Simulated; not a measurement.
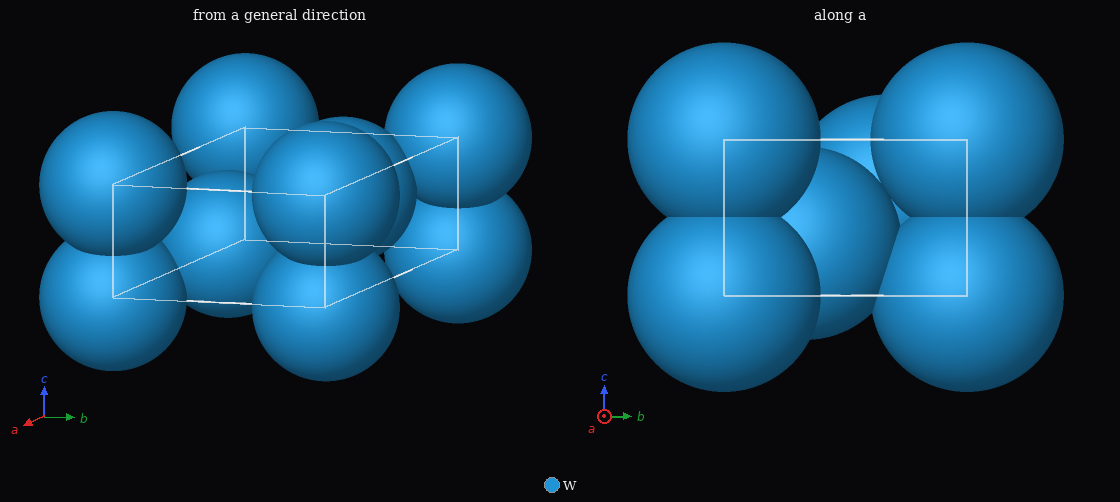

Space-filling drawing of the structure, looking from a general direction and along the a axis. The wireframe shows the conventional unit cell.

The cell measures a = 4.704 Å, b = 4.704 Å, c = 2.616 Å, α = 90.00°, β = 90.00°, γ = 120.00°.

The composition is W.

Q: Identify the Bravais lattice.

A: Rhombohedral (trigonal R) lattice; the crystal system is trigonal.

Q: State the space group and its number.

A: R-3m (No. 166), with W on 3a.

The structure comes from a structure based on an entry of the Crystallography Open Database. The cell was then strained or its atoms displaced on purpose. It was set up as input for a calculation with the program.

Timing: the PBE cell relaxation behind this (3 atoms in its input) lasted 0.07 s of wall time on 8 threads of Intel Xeon at 2.5 GHz (Skylake/Cascade Lake). The host was shared, and the program was a development build.
